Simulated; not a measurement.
## Run report: CoO, single-point calculation

The run: single-point calculation of CoO (I4/mmm, 2 atoms in the cell). Method and program: DFT PBEsol, scalar-relativistic, plane waves, PAW, spin-polarised.

The structure derives from an entry of the Crystallography Open Database. It belongs to a series of runs on one base structure; here: preconditioner: kerker_dos. Figures and captions count atoms from 1; the log counts them from 0 in places.

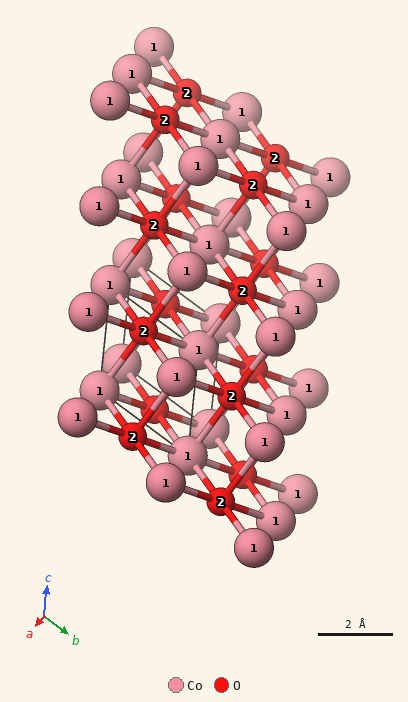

Figure 1. The input geometry (ball-and-stick view of the cell of the calculation, repeated 2 × 2 × 3, seen slightly off an axis; atoms are numbered from 1 in the order of the input). An atom can appear more than once, as a periodic image. Near neighbours in the periodic cell (some may lie outside the picture): Co has 6 O at 2.11 to 2.13 Å; O has 6 Co at 2.11 to 2.13 Å.

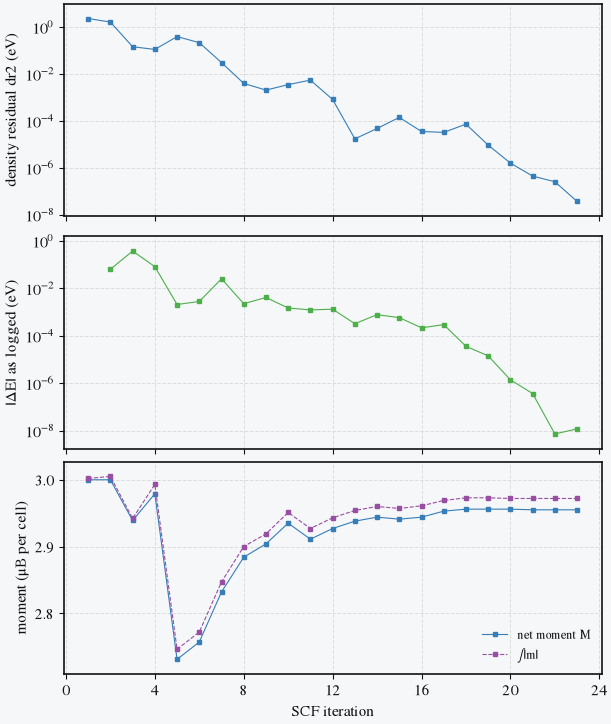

Figure 2. Convergence of the self-consistent field: density residual dr2, size of the energy change and magnetic moment against the SCF iteration. The residual falls unevenly and jumps up by a factor of two or more 4 times on the way down. The net moment starts and ends at 3.0 μB per cell.

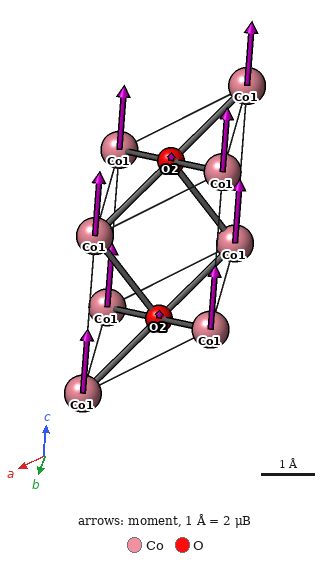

Figure 3. Magnetic moments of the sites as pink arrows (ball-and-stick view of the cell of the calculation, seen at an oblique angle; atoms are numbered from 1 in the order of the input); small moments hardly show. The run is collinear, so the axis drawn is arbitrary. Site moments: Co1 (2.49 μB); O2 (0.34 μB). They are counted near the atoms and needn't add up to the moment of the cell.

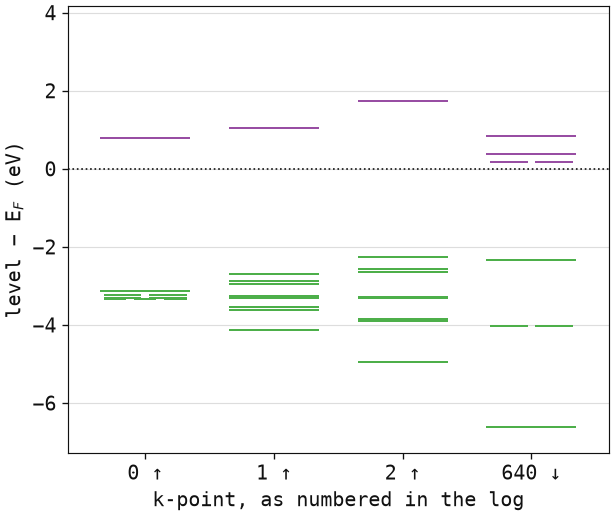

Figure 4. Kohn–Sham levels near the Fermi level (dotted) at the few k-points that the log prints; levels within 0.02 eV of each other stand side by side. The system is metallic on the full mesh.

These pictures come from the run below.

**Input**
```yaml
crystal:
  lattice:
    - [-1.5080001529, 1.5080001529, 2.1072499549]
    - [1.5080001529, -1.5080001529, 2.1072499549]
    - [1.5080001529, 1.5080001529, -2.1072499549]
  atoms:
    - { symbol: Co, position: [0.0, 0.0, 0.0], spin: 2.74 }
    - { symbol: O, position: [0.5, 0.5, 0.0], spin: 0.38 }
basis:
  ecutwfc: 420
kpoints:
  mp_grid: { grid: [20, 20, 20] }
hamiltonian:
  xc: pbesol
scf:
  occupations: { method: gaussian, width: 0.1 }
  mixing: { preconditioner: kerker_dos }
  max_iter: 120
  lower_state_search: "off"
  initial_density: { chi_scale: 0, normalization: atom }
output:
  forces: true
  stress: true
  eigenvalues: true
  populations: true
magnetization:
  spin_polarized: true
```

Launch command:
```bash
dft run input.yaml --threads 1 --pin off --max-ram 2560MiB --backend cpu --events-out ev --progress --plain --runs-dir out
```

**Log**
```
Engine: dft, x86_64-unknown-linux-gnu
Pseudopotentials: kind: paw
Pseudopotential: Co, paw, valence charge 17, recommended cutoff 420 eV (normal), Co.paw
Pseudopotential: O, paw, valence charge 6, recommended cutoff 420 eV (normal), O.paw
Functional definition: PBEsol
  exchange = pbesol_x
  correlation = pbesol_c
Crystal: 2 atoms, lattice volume = 19.168 Å³
Basis set: ecut = 420 eV, 339 PW (Γ), exchange–correlation on 48×48×48 points (8 copies of the dense FFT grid, shifted against one another)
Bands: 18, of which v1, the nominal top of the filled ones, is band 12 counted from 1 (11 counted from 0)
Symmetry: 16 space group operations
Space group: I4/mmm (ITA 139), of the structure as read, at distance tolerance 2.7e-5 Å
Magnetic group: BNS 139.531 (UNI 1191), of the structure as read, at distance tolerance 2.7e-5 Å
k-points: 641 of 8000
Non-local potential: Co, projectors of the file, l = 0: 3, l = 1: 2, l = 2: 3, l = 3: 1
Non-local potential: O, projectors of the file, l = 0: 2, l = 1: 2, l = 2: 1
PAW form: soft (Blöchl's): semilocal exchange-correlation on the pseudo side does not see the compensation charge
PAW frozen core: Co, regenerated for the run's functional, and the local potential with it (the file was generated under x = pbe(κ = 0.804, μ = 0.2195149727645171), c = pbe(β = 0.06672455060314922))
PAW frozen core: O, regenerated for the run's functional, and the local potential with it (the file was generated under x = pbe(κ = 0.804, μ = 0.2195149727645171), c = pbe(β = 0.06672455060314922))
PAW one-centre angular grid: Co, 590 points (default); XC on 64 Gauss nodes
PAW one-centre angular grid: O, 110 points (default); XC on 64 Gauss nodes
Initial density: superposition of atomic densities (neutral atoms: chi_scale 0, normalization atom)
Starting moments: Σ|m| = 3.12 μB on 2 of 2 sites
Initial wavefunctions: pseudopotential atomic-orbital guess
Functional: x = pbesol(κ = 0.804, μ = 0.12345679012345678), c = pbesol(β = 0.046)
spin=Collinear: DOS-adaptive Kerker preconditioning applied to the charge; magnetization (m = ρ↑ − ρ↓) channel mixes plain (no charge-response kernel on spin).
SCF iter   1: F=—  HF=-5652.578799 eV  |F-HF|=—  |Δ(HF+E_count)|=         —  Δρ=8.42e-2 (↑6.29e-2 ↓8.42e-2)  dr2=2.31e0  dr2_m=4.28e-1  M=3.000 μB ∫|m|=3.002 μB  β_m=0.30  ethr=3.10e-3  ⟨swp⟩=4.4  Hψ=92712  notcnv=0
SCF iter   2: F=—  HF=-5652.515165 eV  |F-HF|=—  |Δ(HF+E_count)|=   6.36e-2  Δρ=6.52e-2 (↑4.91e-2 ↓6.52e-2)  dr2=1.63e0  dr2_m=2.17e-1  M=3.000 μB ∫|m|=3.005 μB  β_m=0.30  ethr=3.10e-3  ⟨swp⟩=2.0  Hψ=37378  notcnv=0  defer=723
SCF iter   3: F=—  HF=-5652.141996 eV  |F-HF|=—  |Δ(HF+E_count)|=   3.73e-1  Δρ=2.92e-2 (↑2.92e-2 ↓2.82e-2)  dr2=1.45e-1  dr2_m=4.51e-2  M=2.939 μB ∫|m|=2.942 μB  β_m=1.00  ethr=3.10e-3  ⟨swp⟩=2.1  Hψ=38273  notcnv=0  defer=723
SCF iter   4: F=—  HF=-5652.224132 eV  |F-HF|=—  |Δ(HF+E_count)|=   8.21e-2  Δρ=1.85e-2 (↑1.85e-2 ↓1.61e-2)  dr2=1.11e-1  dr2_m=1.05e-2  M=2.979 μB ∫|m|=2.993 μB  β_m=1.00  ethr=6.30e-4  ⟨swp⟩=2.1  Hψ=43076  notcnv=0  defer=1519
SCF iter   5: F=—  HF=-5652.222051 eV  |F-HF|=—  |Δ(HF+E_count)|=   2.08e-3  Δρ=4.97e-2 (↑1.85e-2 ↓4.97e-2)  dr2=3.92e-1  dr2_m=1.39e-1  M=2.731 μB ∫|m|=2.746 μB  β_m=0.30  ethr=4.81e-4  ⟨swp⟩=2.2  Hψ=36666  notcnv=0  defer=1519
SCF iter   6: F=—  HF=-5652.224838 eV  |F-HF|=—  |Δ(HF+E_count)|=   2.79e-3  Δρ=3.29e-2 (↑1.11e-2 ↓3.29e-2)  dr2=2.16e-1  dr2_m=4.45e-2  M=2.757 μB ∫|m|=2.772 μB  β_m=1.00  ethr=4.81e-4  ⟨swp⟩=1.0  Hψ=33376  notcnv=0  defer=1520
SCF iter   7: F=—  HF=-5652.250163 eV  |F-HF|=—  |Δ(HF+E_count)|=   2.53e-2  Δρ=1.52e-2 (↑1.52e-2 ↓7.72e-3)  dr2=3.05e-2  dr2_m=1.78e-2  M=2.832 μB ∫|m|=2.847 μB  β_m=0.30  ethr=4.81e-4  ⟨swp⟩=2.0  Hψ=26837  notcnv=0  defer=1520
SCF iter   8: F=—  HF=-5652.252412 eV  |F-HF|=—  |Δ(HF+E_count)|=   2.25e-3  Δρ=1.35e-2 (↑1.31e-2 ↓1.35e-2)  dr2=3.97e-3  dr2_m=2.92e-2  M=2.884 μB ∫|m|=2.900 μB  β_m=1.00  ethr=1.33e-4  ⟨swp⟩=1.5  Hψ=31132  notcnv=0  defer=1522
SCF iter   9: F=—  HF=-5652.256518 eV  |F-HF|=—  |Δ(HF+E_count)|=   4.11e-3  Δρ=3.75e-3 (↑3.75e-3 ↓3.54e-3)  dr2=2.05e-3  dr2_m=1.42e-3  M=2.904 μB ∫|m|=2.919 μB  β_m=0.30  ethr=1.73e-5  ⟨swp⟩=2.0  Hψ=45216  notcnv=0  defer=1536
SCF iter  10: F=—  HF=-5652.258001 eV  |F-HF|=—  |Δ(HF+E_count)|=   1.48e-3  Δρ=7.60e-3 (↑4.05e-3 ↓7.60e-3)  dr2=3.52e-3  dr2_m=5.34e-3  M=2.935 μB ∫|m|=2.951 μB  β_m=1.00  ethr=8.93e-6  ⟨swp⟩=2.4  Hψ=30891  notcnv=0  defer=1536
SCF iter  11: F=—  HF=-5652.259229 eV  |F-HF|=—  |Δ(HF+E_count)|=   1.23e-3  Δρ=6.82e-3 (↑2.37e-3 ↓6.82e-3)  dr2=5.46e-3  dr2_m=1.61e-3  M=2.911 μB ∫|m|=2.927 μB  β_m=0.30  ethr=8.93e-6  ⟨swp⟩=2.0  Hψ=40834  notcnv=0  defer=1536
SCF iter  12: F=—  HF=-5652.260548 eV  |F-HF|=—  |Δ(HF+E_count)|=   1.32e-3  Δρ=1.97e-3 (↑1.37e-3 ↓1.97e-3)  dr2=8.19e-4  dr2_m=3.34e-5  M=2.927 μB ∫|m|=2.943 μB  β_m=0.30  ethr=8.93e-6  ⟨swp⟩=2.0  Hψ=34886  notcnv=0  defer=1537
SCF iter  13: F=—  HF=-5652.260225 eV  |F-HF|=—  |Δ(HF+E_count)|=   3.23e-4  Δρ=1.23e-3 (↑1.20e-3 ↓1.23e-3)  dr2=1.71e-5  dr2_m=2.42e-4  M=2.938 μB ∫|m|=2.954 μB  β_m=1.00  ethr=3.56e-6  ⟨swp⟩=2.0  Hψ=34291  notcnv=0  defer=1537
SCF iter  14: F=—  HF=-5652.260998 eV  |F-HF|=—  |Δ(HF+E_count)|=   7.73e-4  Δρ=7.82e-4 (↑6.31e-4 ↓7.82e-4)  dr2=4.74e-5  dr2_m=6.83e-5  M=2.944 μB ∫|m|=2.960 μB  β_m=1.00  ethr=7.42e-8  ⟨swp⟩=2.0  Hψ=32647  notcnv=0  defer=1537
SCF iter  15: F=—  HF=-5652.261580 eV  |F-HF|=—  |Δ(HF+E_count)|=   5.83e-4  Δρ=8.36e-4 (↑2.26e-4 ↓8.36e-4)  dr2=1.41e-4  dr2_m=2.62e-5  M=2.941 μB ∫|m|=2.957 μB  β_m=0.30  ethr=7.42e-8  ⟨swp⟩=2.0  Hψ=36621  notcnv=0  defer=1537
Mixer restart at iter 15: flushing history
spin-set hold released at iteration 15 (site moments contracting): the magnetisation degrees of freedom join the quasi-Newton model from the next iteration; the mixer history was flushed
SCF iter  16: F=—  HF=-5652.261797 eV  |F-HF|=—  |Δ(HF+E_count)|=   2.16e-4  Δρ=3.33e-4 (↑2.93e-4 ↓3.33e-4)  dr2=3.53e-5  dr2_m=6.15e-6  M=2.944 μB ∫|m|=2.961 μB  β_m=0.65  ethr=7.42e-8  ⟨swp⟩=2.1  Hψ=29993  notcnv=0  defer=1537
SCF iter  17: F=—  HF=-5652.262092 eV  |F-HF|=—  |Δ(HF+E_count)|=   2.95e-4  Δρ=8.50e-4 (↑5.74e-4 ↓8.50e-4)  dr2=3.23e-5  dr2_m=8.06e-5  M=2.953 μB ∫|m|=2.969 μB  β_m=0.82  ethr=7.42e-8  ⟨swp⟩=2.0  Hψ=36599  notcnv=0  defer=1537
SCF iter  18: F=—  HF=-5652.262128 eV  |F-HF|=—  |Δ(HF+E_count)|=   3.59e-5  Δρ=6.22e-4 (↑1.78e-4 ↓6.22e-4)  dr2=7.27e-5  dr2_m=1.55e-5  M=2.956 μB ∫|m|=2.973 μB  β_m=0.71  ethr=7.42e-8  ⟨swp⟩=2.0  Hψ=36064  notcnv=0  defer=1537
SCF iter  19: F=—  HF=-5652.262113 eV  |F-HF|=—  |Δ(HF+E_count)|=   1.42e-5  Δρ=1.19e-4 (↑1.19e-4 ↓1.16e-4)  dr2=9.26e-6  dr2_m=2.30e-7  M=2.956 μB ∫|m|=2.973 μB  β_m=0.85  ethr=7.42e-8  ⟨swp⟩=2.3  Hψ=36683  notcnv=0  defer=1537
SCF iter  20: F=—  HF=-5652.262115 eV  |F-HF|=—  |Δ(HF+E_count)|=   1.39e-6  Δρ=1.06e-4 (↑6.23e-5 ↓1.06e-4)  dr2=1.59e-6  dr2_m=3.40e-7  M=2.956 μB ∫|m|=2.972 μB  β_m=0.93  ethr=4.03e-8  ⟨swp⟩=2.1  Hψ=28986  notcnv=0  defer=1537
SCF iter  21: F=—  HF=-5652.262115 eV  |F-HF|=—  |Δ(HF+E_count)|=   3.66e-7  Δρ=4.63e-5 (↑3.26e-5 ↓4.63e-5)  dr2=4.43e-7  dr2_m=3.33e-8  M=2.955 μB ∫|m|=2.972 μB  β_m=0.96  ethr=6.90e-9  ⟨swp⟩=2.1  Hψ=36473  notcnv=0  defer=1537
SCF iter  22: F=—  HF=-5652.262115 eV  |F-HF|=—  |Δ(HF+E_count)|=   7.24e-9  Δρ=3.20e-5 (↑1.39e-5 ↓3.20e-5)  dr2=2.55e-7  dr2_m=3.41e-8  M=2.955 μB ∫|m|=2.972 μB  β_m=0.98  ethr=1.93e-9  ⟨swp⟩=2.1  Hψ=33162  notcnv=0  defer=1537
SCF iter  23: F=-5652.262115 eV  HF=-5652.262115 eV  |F-HF|=1.33e-8  |Δ(HF+E_count)|=   1.19e-8  Δρ=9.09e-6 (↑6.78e-6 ↓9.09e-6)  dr2=3.68e-8  dr2_m=8.08e-10  M=2.955 μB ∫|m|=2.972 μB  ethr=4.35e-10  ⟨swp⟩=7.0  Hψ=84842  notcnv=0
SCF 1 converged in 23 iterations: F = -5652.262115 eV  dr2 = 3.68e-8
  greatest PAW one-centre occupation: 1.004 electrons in one spin orbital (limit 2), on the Co atom at site 0 (counted from 0), in its partial waves of l = 1
SCF converged after 23 iterations
Magnetization: 2.9554 μB (12.9777 up, 10.0223 down)
Absolute magnetization: 2.9722 μB (∫|ρ↑−ρ↓|, with the PAW one-centre terms)
Spin contamination: 0.0075 ħ² per cell (⟨S²⟩ above its minimum at these occupations)
Per-site moments (μB) at R_I (Å): [(2.49145539325191, 0.8692406063962499), (0.3409338701493621, 0.8692406063962499)]
Free energy (F): -5652.262115 eV
Harris-Foulkes:  -5652.262115 eV  (|F-HF|=1.33e-8)
Internal energy: -5652.242838 eV  (E = F + TS)
E sigma→0 (E₀):  -5652.252476 eV
Entropy (-TS):   -0.019277 eV (-9.639 meV/atom)
Fermi energy:    13.972978 eV
--- Per-component energies (eV) ---
  E_band       = -303.911114
  E_kinetic    = 616.815987
  E_local      = -3419.513661  (includes V_loc(G=0)·N_el)
  E_nonlocal   = 515.681373
  E_hartree    = 1400.949225
  E_xc         = -226.205746
  E_vxc        = -292.216882  (∫ρ·V_xc dr)
  E_paw        = -1638.206027  (= ΣΔE_a)
  E_vpaw       = -526.587215  (= ΣTr[D̂ρ^β])
  E_aug_tail   = 0.002443  (compensation charges beyond the density's cutoff)
  E_ewald      = -2901.990140
  E_core_change = 0.223707  (= ΣΔE_core)
  E_smearing   = -0.019277  (= −TS)
  E_closure    = -0.000000  (closes the sum)
  Σ components = -5652.262115   (vs F -5652.262115, Δ=0.00e0)
--- Forces (eV/Å), atoms counted from 1 ---
  atom   1  Co     0.00000000     0.00000000     0.00000000
  atom   2  O     -0.00000000    -0.00000000     0.00000000
  max |Σ_I F_I| component: 3.16e-30 eV/Å
--- Stress (GPa, compression-positive) ---
       -9.223493       0.000000       0.000000
        0.000000      -9.223493       0.000000
        0.000000       0.000000      -8.871414
  P = ⅓ Tr σ = -9.1061 GPa (-91.061 kbar)
--- Band table (eV; the first three rows and the last of 1282) ---
  k-point 0 ↑: bands = ["-82.6724", "-46.1076", "-46.0523", "-46.0523", "-6.3993", "10.6281", "10.6408", "10.6435", "10.6658", "10.6658", "10.7426", "10.7426", "10.8400", "14.7612", "30.4273", "31.7966", "31.7966", "31.8344"]
  k-point 1 ↑: bands = ["-82.6723", "-46.1080", "-46.0532", "-46.0526", "-6.3637", "9.8517", "10.3606", "10.4210", "10.6513", "10.7203", "11.0166", "11.0912", "11.2875", "15.0193", "29.7214", "31.4876", "31.5029", "32.6853"]
  k-point 2 ↑: bands = ["-82.6720", "-46.1091", "-46.0559", "-46.0537", "-6.2609", "9.0092", "10.0712", "10.1341", "10.6556", "10.6760", "11.3225", "11.3938", "11.6987", "15.7131", "28.7547", "30.8215", "30.9065", "31.8821"]
  k-point 640 ↓: bands = ["-79.6308", "-43.1577", "-43.1090", "-43.1090", "-4.4498", "7.3538", "9.9540", "9.9540", "11.6455", "14.1342", "14.1342", "14.3508", "14.8083", "20.4602", "24.1598", "26.0307", "30.0421", "30.0421"]
--- Löwdin populations: 2 sites ---
  site symbol       q [e]    m [muB]
     0     Co     15.9203     2.5323
     1      O      6.9510     0.4296
  spilling = 0.005597 (of n_electrons = 23.000000)
```

**File populations.tsv**
```
# site	symbol	l	j	q_up	q_dn
# orbitals = lowdin
# n_electrons = 23.000000
# spilling = 0.005597
0	Co	0_3S	-	0.996347	0.996460
0	Co	0_4S	-	0.256231	0.236777
0	Co	1_3P	-	2.999237	2.998637
0	Co	2_3D	-	4.974460	2.462149
1	O	0_2S	-	0.940993	0.897190
1	O	1_2P	-	2.749293	2.363502
```

**Summary**

| quantity | value |
| --- | --- |
| outcome | converged |
| space group (tolerance 0.01 Å) | I4/mmm (139) |
| electrons treated | 23 |
| free energy | −5652.2621 eV |
| Fermi energy | 13.973 eV |
| gap on the k-point mesh | none (metallic) |
| net moment of the cell | 2.96 μB |
| integrated absolute moment | 2.97 μB |
| pressure | −9.11 GPa |
| largest force (length of the vector) | under 0.001 eV/Å |
| hardware | 1 thread of Intel Xeon @ 2.50GHz (Skylake/Cascade Lake), 189 GiB of memory available, shared host |
| wall time | 2 min |
| peak memory | 0.61 GiB |

The cell is under a tension of 9.1 GPa at this level, so it is not at its volume of zero pressure.
